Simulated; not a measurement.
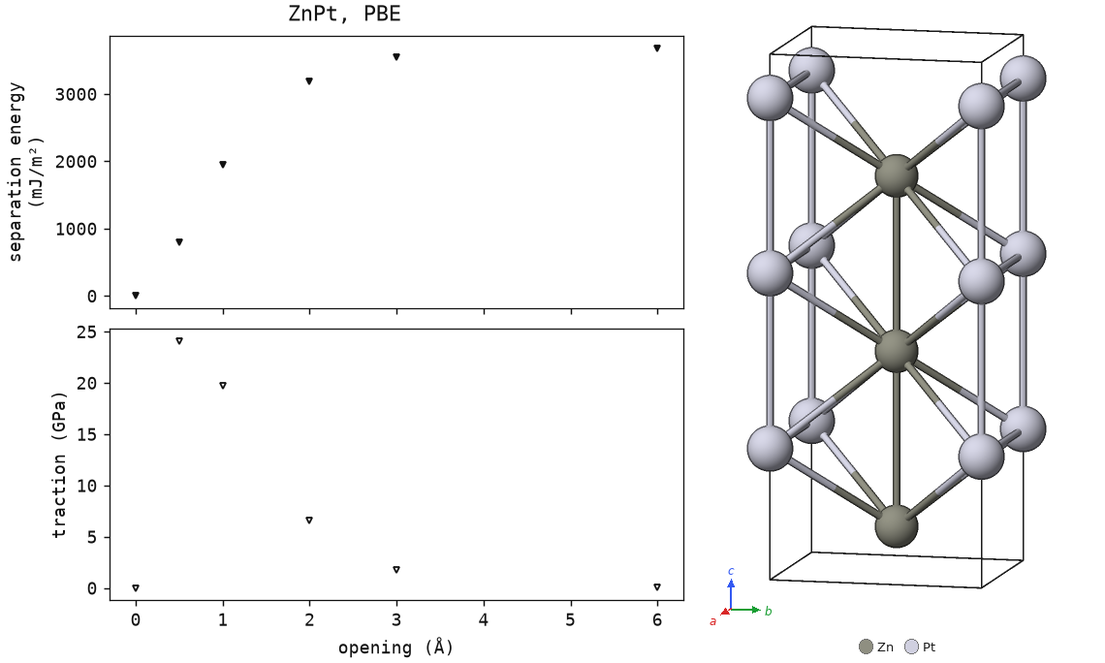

Plotted: separation energy and traction against opening for ZnPt, space group P4/mmm (No. 123). The cell is drawn beside the plot.

Structure:
```
CELL_PARAMETERS angstrom
0.00000 -2.87732 0.00000
0.00000 0.00000 -3.52532
8.63195 0.00000 0.00000
ATOMIC_POSITIONS crystal
Zn 0.50000 0.50000 0.08332
Zn 0.50000 0.50000 0.41665
Zn 0.50000 0.50000 0.74998
Pt 0.00000 0.00000 0.24998
Pt 0.00000 0.00000 0.58332
Pt 0.00000 0.00000 0.91665
```

Computed with an electronic-structure code: rigid opening of a crystal across a plane by lengthening cell vector c along the normal, one cut a cell, unrelaxed, by plane-wave density functional theory with PAW datasets, free energies less that of the undisturbed cell; scalar-relativistic. Level: PBE, no spin polarisation.

```tsv
setting	value
wave cutoff	420 eV
k mesh	20×17×7
occupations	Gaussian
smearing width	0.15 eV
k shift	(0, 0, 0) (mesh steps)
start	relaxed
height of the cut	0 (fraction of cell vector c)
```

**What work of separation does the curve reach?**

The energy levels off at about 3670 mJ/m², the work of separating the two rigid halves, or 1840 mJ/m² for each new face on average.

**What does the separation energy do across the range?**

It rises from 0.0 mJ/m² at opening 0.0 Å to 3673.2 mJ/m² at 6.0 Å.

Timing: 6 of the runs behind this (PBE single point; inputs of 6 atoms) took 45 s to 2.8 min of wall time each (median 1.7 min), on 2 threads of Arm Neoverse V1. Launch command: `dft run input.yaml --threads 2 --pin off --max-ram 5120MiB --backend cpu --events-out ev --progress --plain --runs-dir out`. The hosts were shared, and the program was a development build.
